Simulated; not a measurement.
## Mg₂RuH₆: a changed input and its effect

System: Mg₂RuH₆ (9 atoms in the cell).
Method of the first run: DFT PBEsol, scalar-relativistic, plane waves, PAW, no spin polarisation.

The structure derives from a Materials Project entry. Text and figures count atoms from 1; the logs count them from 0 in places.

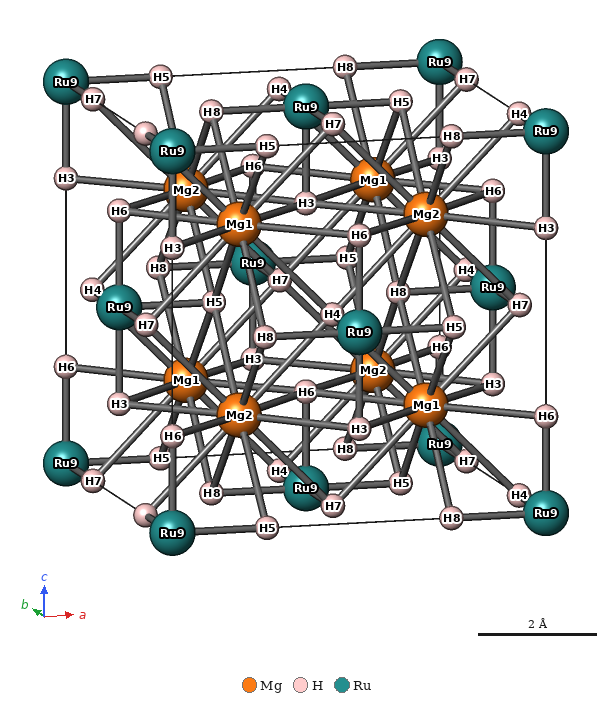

Fig. 1: The structure as given in the input (ball-and-stick view of the cell 4 times as large as that of the calculation, set on its symmetry axes, seen slightly off an axis; atoms are numbered from 1 in the order of the input). An atom can appear more than once, as a periodic image.

### The input, the first run
```yaml
crystal:
  lattice:
    - [0.0, 3.29755622, 3.29755622]
    - [3.29755622, 0.0, 3.29755622]
    - [3.29755622, 3.29755622, 0.0]
  atoms:
    - { symbol: Mg, position: [0.75, 0.75, 0.75] }
    - { symbol: Mg, position: [0.25, 0.25, 0.25] }
    - { symbol: H, position: [0.74695882, 0.74695882, 0.25304118] }
    - { symbol: H, position: [0.25304118, 0.74695882, 0.25304118] }
    - { symbol: H, position: [0.74695882, 0.25304118, 0.25304118] }
    - { symbol: H, position: [0.25304118, 0.25304118, 0.74695882] }
    - { symbol: H, position: [0.74695882, 0.25304118, 0.74695882] }
    - { symbol: H, position: [0.25304118, 0.74695882, 0.74695882] }
    - { symbol: Ru, position: [0.0, 0.0, 0.0] }
basis:
  ecutwfc: 420
kpoints:
  mp_grid: { grid: [6, 6, 6] }
hamiltonian:
  xc: pbesol
scf:
  occupations: { method: gaussian, width: 0.02 }
output:
  forces: true
  stress: true
  eigenvalues: true
relax:
  adjacent_minimum: "off"
  f_tol: 0.01
  max_steps: 80
  cell: { stress_tol: 0.05 }
```

Command:
```bash
dft run input.yaml --threads 1 --pin off --max-ram 2560MiB --backend cpu --events-out ev --progress --plain --runs-dir out
```

Hardware: 1 thread of Arm Neoverse V2, 24 GiB of memory available, shared host.

### Output, shortened to warnings, some set-up lines, iterations and results (the first run)
```
Basis set: ecut = 420 eV, 1411 PW (Γ), exchange–correlation on 64×64×64 points (8 copies of the dense FFT grid, shifted against one another)
Symmetry: 48 space group operations
k-points: 16 of 216
Initial density: superposition of atomic densities (neutral atoms: chi_scale 0, normalization atom), corrected by the library's trained network
[...]
SCF iter   1: F=—  HF=-9737.905489 eV  |F-HF|=—  |Δ(HF+E_count)|=         —  Δρ=8.64e-3  dr2=3.28e-2  ethr=1.77e-3  ⟨swp⟩=6.1  Hψ=2250  notcnv=0
SCF iter   2: F=—  HF=-9737.897292 eV  |F-HF|=—  |Δ(HF+E_count)|=   8.20e-3  Δρ=3.84e-3  dr2=6.27e-3  ethr=7.82e-5  ⟨swp⟩=1.9  Hψ=676  notcnv=0  defer=44
SCF iter   3: F=—  HF=-9737.895660 eV  |F-HF|=—  |Δ(HF+E_count)|=   1.63e-3  Δρ=3.02e-4  dr2=3.41e-5  ethr=1.49e-5  ⟨swp⟩=2.0  Hψ=653  notcnv=0  defer=55
SCF iter   4: F=—  HF=-9737.895650 eV  |F-HF|=—  |Δ(HF+E_count)|=   1.07e-5  Δρ=4.37e-5  dr2=7.26e-7  ethr=8.13e-8  ⟨swp⟩=2.5  Hψ=743  notcnv=0  defer=55
SCF iter   5: F=-9737.895650 eV  HF=-9737.895650 eV  |F-HF|=1.67e-9  |Δ(HF+E_count)|=   3.59e-7  Δρ=7.92e-6  dr2=1.77e-8  ethr=1.73e-9  ⟨swp⟩=2.0  Hψ=544  notcnv=0  defer=55
[... 33 lines ...]
SCF iter   6: F=-9737.898844 eV  HF=-9737.898844 eV  |F-HF|=3.64e-12  |Δ(HF+E_count)|=  1.82e-12  Δρ=6.33e-9  dr2=2.21e-14  ethr=1.00e-12  ⟨swp⟩=1.0  Hψ=480  notcnv=0
SCF iter   7: F=-9737.898844 eV  HF=-9737.898844 eV  |F-HF|=0.00e0  |Δ(HF+E_count)|=  3.64e-12  Δρ=1.47e-9  dr2=5.37e-16  ethr=1.00e-12  ⟨swp⟩=1.0  Hψ=480  notcnv=0
SCF iter   8: F=-9737.898844 eV  HF=-9737.898844 eV  |F-HF|=1.82e-12  |Δ(HF+E_count)|=  1.82e-12  Δρ=2.33e-10  dr2=8.59e-18  ethr=1.00e-12  ⟨swp⟩=2.0  Hψ=1053  notcnv=0
SCF 5 converged in 8 iterations: F = -9737.898844 eV  dr2 = 8.59e-18
relax step   5: F+E_penalty+E_count = -9737.89884356 eV  Δ(F+E_penalty+E_count) = +5.429e-4 eV  max|allowed force component| = 1.535e-3 eV/Å  Δτ_max = 0.0000 Å  P = +0.021 …
basis re-selected at this cell: Δ(F+E_penalty+E_count) = +5.429e-4 eV, ΔP = -0.004 GPa vs the last step (what re-selecting the basis moved, of the pressure what is left beyond the Pulay correction that the steps carried, after the strain that the cell walked since its last selection, with what the …
SCF converged after 8 iterations
Free energy (F): -9737.898844 eV
Harris-Foulkes:  -9737.898844 eV  (|F-HF|=1.82e-12)
Internal energy: -9737.898844 eV  (E = F + TS)
E sigma→0 (E₀):  -9737.898844 eV
Fermi energy:    8.264455 eV
--- Per-component energies (eV) ---
  E_band       = -928.325345
  E_kinetic    = 751.630683
  E_local      = -5320.545660  (includes V_loc(G=0)·N_el)
  E_nonlocal   = 542.713510
  E_hartree    = 1882.321352
  E_xc         = -303.514614
  E_vxc        = -387.091897  (∫ρ·V_xc dr)
  E_paw        = -3964.704483  (= ΣΔE_a)
  E_vpaw       = -279.667721  (= ΣTr[D̂ρ^β])
  E_aug_tail   = -0.006965  (compensation charges beyond the density's cutoff)
  E_ewald      = -3326.163688
  E_core_change = 0.371021  (= ΣΔE_core)
  E_smearing   = -0.000000  (= −TS)
  E_closure    = 0.000000  (closes the sum)
  Σ components = -9737.898844   (vs F -9737.898844, Δ=0.00e0)
--- Forces (eV/Å), atoms counted from 1 ---
  atom   1  Mg    -0.00000000    -0.00000000    -0.00000000
  atom   2  Mg     0.00000000     0.00000000     0.00000000
  atom   3  H      0.00000000    -0.00000000    -0.00153470
  atom   4  H      0.00000000     0.00153470     0.00000000
  atom   5  H      0.00153470    -0.00000000     0.00000000
  atom   6  H     -0.00000000     0.00000000     0.00153470
  atom   7  H     -0.00000000    -0.00153470    -0.00000000
  atom   8  H     -0.00153470    -0.00000000     0.00000000
  atom   9  Ru     0.00000000    -0.00000000     0.00000000
  max |Σ_I F_I| component: 6.87e-19 eV/Å
--- Stress (GPa, compression-positive) ---
        0.020579       0.000000       0.000000
        0.000000       0.020579       0.000000
        0.000000      -0.000000       0.020579
  P = ⅓ Tr σ = 0.0206 GPa (0.206 kbar)
--- Relaxed structure (4 steps of the walk, 3 accepted, 1 SCFs on fresh bases) ---
  F+E_penalty+E_count = -9737.89884356 eV   max|allowed force component| = 1.535e-3 eV/Å   (the final SCF, on the basis selected at the relaxed cell)
  cell:  # Å, volume = 71.1524 Å³
[...]
```

For the second run the input was changed thus:
```diff
-  xc: pbesol
+  xc: r2scan
+  convergence: { dr2_threshold: 1.0e-08 }
-  f_tol: 0.01
+  f_tol: 0.1
+  max_displacement: 0.05
```

How does the second run compare with the first run?

The total energies belong to different methods, so their difference says nothing on which is more stable or more accurate. The gap on the mesh goes from 2.98 to 3.51 eV. The volume per atom goes from 7.91 to 8.01 Å³. The functional changes from PBEsol to r2SCAN. The SCF takes 25 iterations over all geometry steps against 33. On the same kind of shared host the second run took about 1.6 times as long.

### Output, shortened to warnings, some set-up lines, iterations and results (the second run)
```
Warning: basis.ecutwfc = 420 eV is below the records' recommended 500 eV, and the density's cutoff is lower with it unless basis.ecutrho_ratio is high enough to keep the records' density cutoff: compare with a run at a higher cutoff
Warning: relax.cell: scf.convergence.dr2_threshold = 1e-8 eV is looser than the 9e-10 eV advised for a relaxation that steers and ends on the stress (1e-10 eV for each atom of the cell: 9). What an SCF threshold leaves in a stress goes as its square root, and in the free energy as the threshold itself, and one threshold admits the most on a small cell: of the crystals measured, under no hybrid …
Basis set: ecut = 420 eV, 1411 PW (Γ), exchange–correlation on 128×128×128 points (64 copies of the dense FFT grid, shifted against one another)
Symmetry: 48 space group operations
k-points: 16 of 216
Initial density: superposition of atomic densities (neutral atoms: chi_scale 0, normalization atom), corrected by the library's trained network
[...]
SCF iter   1: F=—  HF=-9842.770048 eV  |F-HF|=—  |Δ(HF+E_count)|=         —  Δρ=7.51e-3  dr2=3.44e-2  dr2_τ=7.14e-2  ethr=1.77e-3  ⟨swp⟩=6.0  Hψ=2242  notcnv=0  defer=1
SCF iter   2: F=—  HF=-9842.805972 eV  |F-HF|=—  |Δ(HF+E_count)|=   3.59e-2  Δρ=6.05e-3  dr2=2.58e-2  dr2_τ=2.35e-3  ethr=8.18e-5  ⟨swp⟩=2.6  Hψ=1010  notcnv=0  defer=44
SCF iter   3: F=—  HF=-9842.806692 eV  |F-HF|=—  |Δ(HF+E_count)|=   7.20e-4  Δρ=3.83e-3  dr2=2.04e-2  dr2_τ=1.80e-3  ethr=6.14e-5  ⟨swp⟩=2.1  Hψ=730  notcnv=0  defer=44
SCF iter   4: F=—  HF=-9842.803562 eV  |F-HF|=—  |Δ(HF+E_count)|=   3.13e-3  Δρ=5.98e-4  dr2=2.90e-4  dr2_τ=2.21e-5  ethr=4.85e-5  ⟨swp⟩=2.0  Hψ=625  notcnv=0  defer=44
SCF iter   5: F=—  HF=-9842.803538 eV  |F-HF|=—  |Δ(HF+E_count)|=   2.42e-5  Δρ=2.61e-4  dr2=2.01e-5  dr2_τ=1.78e-6  ethr=6.91e-7  ⟨swp⟩=2.1  Hψ=754  notcnv=0  defer=44
[... 23 lines ...]
SCF iter   1: F=—  HF=-9842.804026 eV  |F-HF|=—  |Δ(HF+E_count)|=         —  Δρ=1.19e-5  dr2=1.19e-8  dr2_τ=4.30e-8  ethr=4.00e-8  ⟨swp⟩=3.6  Hψ=3540  notcnv=0
SCF iter   2: F=—  HF=-9842.804021 eV  |F-HF|=—  |Δ(HF+E_count)|=   5.25e-6  Δρ=5.90e-6  dr2=2.94e-9  dr2_τ=2.96e-9  ethr=2.38e-11  ⟨swp⟩=3.3  Hψ=2079  notcnv=0
SCF iter   3: F=-9842.804021 eV  HF=-9842.804021 eV  |F-HF|=6.11e-9  |Δ(HF+E_count)|=   1.75e-8  Δρ=2.59e-6  dr2=7.30e-9  dr2_τ=5.76e-10  ethr=7.00e-12  ⟨swp⟩=2.0  Hψ=1478  …
SCF 4 converged in 3 iterations: F = -9842.804021 eV  dr2 = 7.30e-9
relax step   4: F+E_penalty+E_count = -9842.80402073 eV  Δ(F+E_penalty+E_count) = -3.276e-4 eV  max|allowed force component| = 3.492e-4 eV/Å  Δτ_max = 0.0000 Å  P = -0.003 …
basis re-selected at this cell: Δ(F+E_penalty+E_count) = -3.276e-4 eV, ΔP = +0.004 GPa vs the last step (what re-selecting the basis moved, of the pressure what is left beyond the Pulay correction that the steps carried, after the strain that the cell walked since its last selection, with what the …
SCF converged after 3 iterations
Free energy (F): -9842.804021 eV
Harris-Foulkes:  -9842.804021 eV  (|F-HF|=6.11e-9)
Internal energy: -9842.804021 eV  (E = F + TS)
E sigma→0 (E₀):  -9842.804021 eV
Fermi energy:    8.253170 eV
--- Per-component energies (eV) ---
  E_band       = -985.691040
  E_kinetic    = 752.591837
  E_local      = -5355.023969  (includes V_loc(G=0)·N_el)
  E_nonlocal   = 540.020277
  E_hartree    = 1898.462192
  E_xc         = -297.089267
  E_vxc        = -428.284234  (∫ρ·V_xc dr)
  E_paw        = -4074.969729  (= ΣΔE_a)
  E_vpaw       = -320.113344  (= ΣTr[D̂ρ^β])
  E_aug_tail   = -0.007440  (compensation charges beyond the density's cutoff)
  E_vtau       = 28.196956  (kinetic-family band-sum trace: ∫τ·v_τ [+ j·A + Jᵃ·Aᵃ] dr)
  E_ewald      = -3306.424550
  E_core_change = -0.363372  (= ΣΔE_core)
  E_smearing   = -0.000000  (= −TS)
  E_closure    = 0.000000  (closes the sum)
  Σ components = -9842.804021   (vs F -9842.804021, Δ=0.00e0)
--- Forces (eV/Å), atoms counted from 1 ---
  atom   1  Mg     0.00000000     0.00000000    -0.00000000
  atom   2  Mg    -0.00000000    -0.00000000     0.00000000
  atom   3  H     -0.00000000    -0.00000000     0.00034924
  atom   4  H      0.00000000    -0.00034924     0.00000000
  atom   5  H     -0.00034924     0.00000000     0.00000000
  atom   6  H     -0.00000000     0.00000000    -0.00034924
  atom   7  H     -0.00000000     0.00034924    -0.00000000
  atom   8  H      0.00034924    -0.00000000    -0.00000000
  atom   9  Ru     0.00000000    -0.00000000     0.00000000
  max |Σ_I F_I| component: 7.41e-19 eV/Å
--- Stress (GPa, compression-positive) ---
       -0.002580       0.000000       0.000000
        0.000000      -0.002580       0.000000
        0.000000       0.000000      -0.002580
  P = ⅓ Tr σ = -0.0026 GPa (-0.026 kbar)
--- Relaxed structure (3 steps of the walk, 2 accepted, 1 SCFs on fresh bases) ---
[...]
```

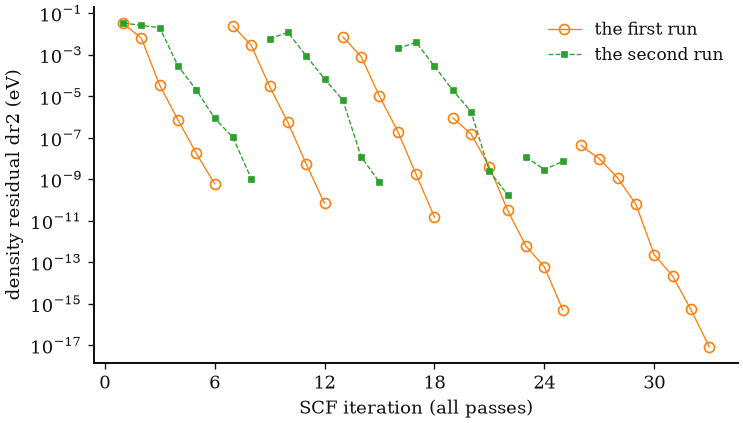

Fig. 2: Convergence of the two runs: density residual dr2 against the SCF iteration. A break in a curve parts two SCF passes. The first run takes 33 iterations in all, and the second run takes 25.

### The two runs side by side

| quantity | the first run | the second run |
| --- | --- | --- |
| outcome | converged | converged |
| free energy per atom (eV) | −1081.9888 | −1093.6449 |
| gap on the mesh (eV) | 2.98 | 3.51 |
| pressure (GPa) | 0.02 | 0.00 |
| volume per atom (Å³) | 7.91 | 8.01 |
| largest force (eV/Å) | 0.002 | 0.000 |
| SCF iterations | 33 | 25 |
| irreducible k-points | 16 | 16 |
| wall time (shared host) | 9.1 s | 15 s |

For the second run: These settings are looser than, or depart from, a standard set-up, so the numbers are not reference values for this system. Warnings: the cutoff is below the recommended one; the SCF threshold is looser than advised for the printed stress. The mesh needn't hold the band edges, so the true gap of this method can differ.
